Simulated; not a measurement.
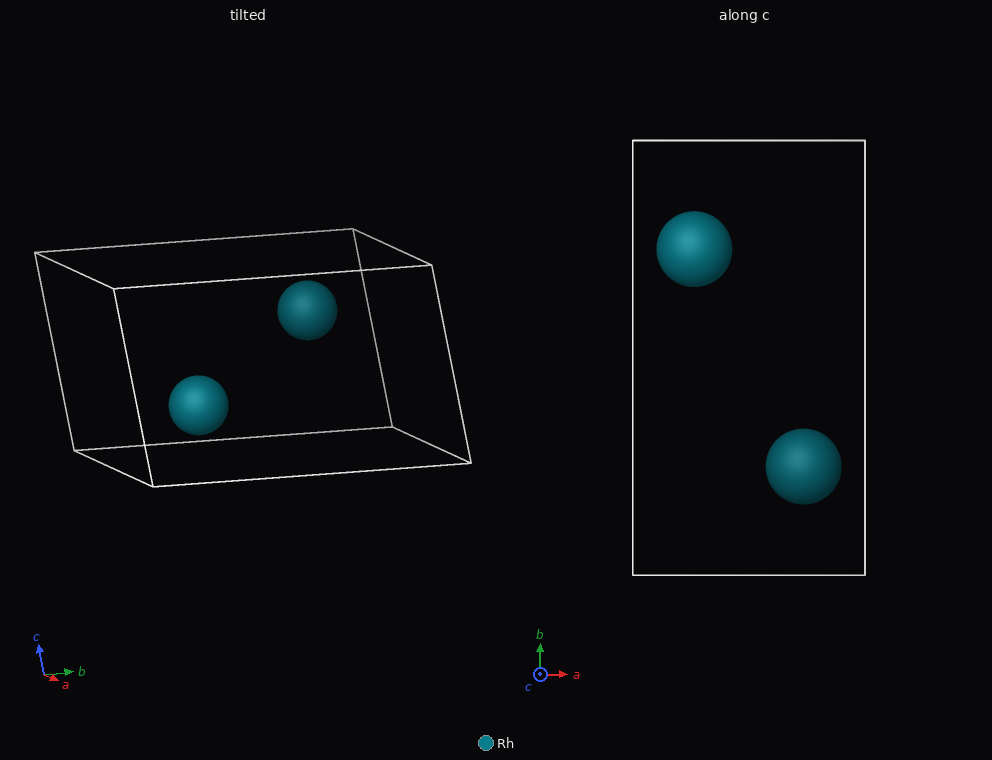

The image is a ball-and-stick drawing of a crystal, viewed slightly off an axis and along the c axis. Atoms at the boundary of the conventional unit cell (the box) are drawn once for each face, edge or corner they touch.

Size of the cell: a = 2.731 Å, b = 4.428 Å, c = 2.731 Å, α = 90.00°, β = 120.00°, γ = 90.00°.

The bonds drawn are Rh–Rh up to 2.86 Å (cut-off distances).

> How many atoms does the box hold, once sharing is allowed for?

2 (rhodium), counting shared atoms by their share.

> State the space group and its number.

P2_1/m (No. 11), with Rh on 2e.

> What is the topology of the bonding, in broad terms?

The bonds build a three-dimensional framework.

The structure was taken from a structure listed in the Materials Project. The cell was then strained or its atoms displaced on purpose. A calculation with the program used it as input.

At this level of theory the cell isn't at rest (force components up to 1.1 eV/Å), so its distances can differ from those at equilibrium, the more so the softer the solid.

The PBE single point behind this (2 atoms in its input) needed 30 s of wall time on one thread (processor not recorded). The command was `dft run input.yaml --threads 1 --pin off --max-ram 1331MiB --backend cpu --events-out ev --progress --plain --runs-dir out`. The program was a development build.
